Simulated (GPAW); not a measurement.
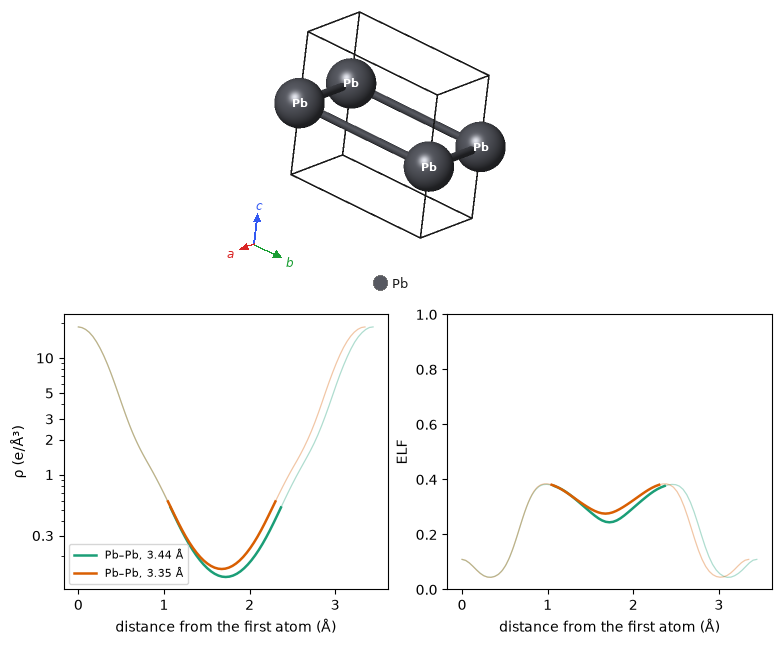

Figure 1: Pb. Valence pseudo-density and ELF along straight lines between neighbouring atoms. Thin, pale parts lie inside the atomic spheres. The structure is drawn too.

Space group P-1; a cell that goes back to a database of computed crystals (as listed there, or changed since), not necessarily the ambient phase; spin-polarised.

Computed with Kohn-Sham DFT of a periodic cell, r2SCAN, GPAW PAW data sets (gpaw-data 1.2.1) in GPAW.

The density is the valence pseudo-density of a PAW calculation; it isn't the true density close to the nuclei.

Input file:

```
from ase import Atoms
from ase.dft.bandgap import bandgap
from ase.io import write
from ase.units import Bohr, GPa
from gpaw import GPAW, PW
from gpaw.elf import elf_from_dft_calculation

atoms = Atoms(['Pb'],
              cell=[[-1.886502, 1.972955, 1.939262],
                    [1.923708, -2.033215, 2.036728],
                    [1.931422, 2.078135, -1.999522]],
              scaled_positions=[[-0.002258, -0.015571, -0.007254]],
              pbc=True)
atoms.set_initial_magnetic_moments([0.5])

calc = GPAW(mode=PW(600),
            xc='MGGA_X_R2SCAN+MGGA_C_R2SCAN',
            kpts={'size': (5, 5, 5), 'gamma': True},
            occupations={'name': 'fermi-dirac', 'width': 0.05},
            nbands=14,
            convergence={'density': 1e-05, 'energy': 1e-05},
            maxiter=150,
            txt='gpaw.txt')
atoms.calc = calc
energy = atoms.get_potential_energy()
forces = atoms.get_forces()
stress = atoms.get_stress()
calc.write('gs.gpw')
write('result.traj', atoms)
print(f'Energy: {energy:.6f} eV')
print('Forces (eV/A):')
print(forces.round(4))
print('Stress (GPa):', (stress / GPa).round(3))
print('Moments:', calc.get_magnetic_moments().round(3))
print('Fermi level:', round(calc.get_fermi_level(), 4), 'eV')
print(f'Gap: {bandgap(calc)[0]:.4f} eV, direct: {bandgap(calc, direct=True)[0]:.4f} eV')

# fields on the real-space grid
write('density.cube', atoms, data=calc.get_pseudo_density() * Bohr**3)
write('potential.cube', atoms, data=calc.get_electrostatic_potential())
write('spin.cube', atoms, data=(calc.get_pseudo_density(spin=0) - calc.get_pseudo_density(spin=1)) * Bohr**3)
write('elf.cube', atoms, data=elf_from_dft_calculation(calc).data)

path = atoms.cell.bandpath('XGY,LGZ,NGM,RG', npoints=100, eps=1e-4)
bs_calc = calc.fixed_density(kpts=path, symmetry='off', nbands=23,
                             convergence={'bands': 'CBM+6.0', 'eigenstates': 1e-6}, txt='bands.txt')
bs = bs_calc.band_structure()
bs.write('bs.json')
print(f'Gap on the path: {bandgap(bs_calc)[0]:.4f} eV')
```

Command:

```sh
OMP_NUM_THREADS=1 python run.py
```

Below, planes, directions and counts refer to the conventional cell (a = 3.35 Å, b = 3.44 Å, c = 3.46 Å, α = 108.14°, β = 108.57°, γ = 110.83°).

### Compare the contacts.

Pb–Pb (3.44 Å): ρ at the midpoint is about 0.13 e/Å³; the ELF is about 0.25 at the midpoint: no shared electron pair shows on this line.
Pb–Pb (3.35 Å): the density is about 0.16 e/Å³ at the midpoint; the ELF is about 0.30 at the midpoint: no localised pair shows between them.

Cost: the r2SCAN band structure behind this took 2.6 min (wall time) on one thread of Arm Neoverse V2. The host was shared, so the time is rough.
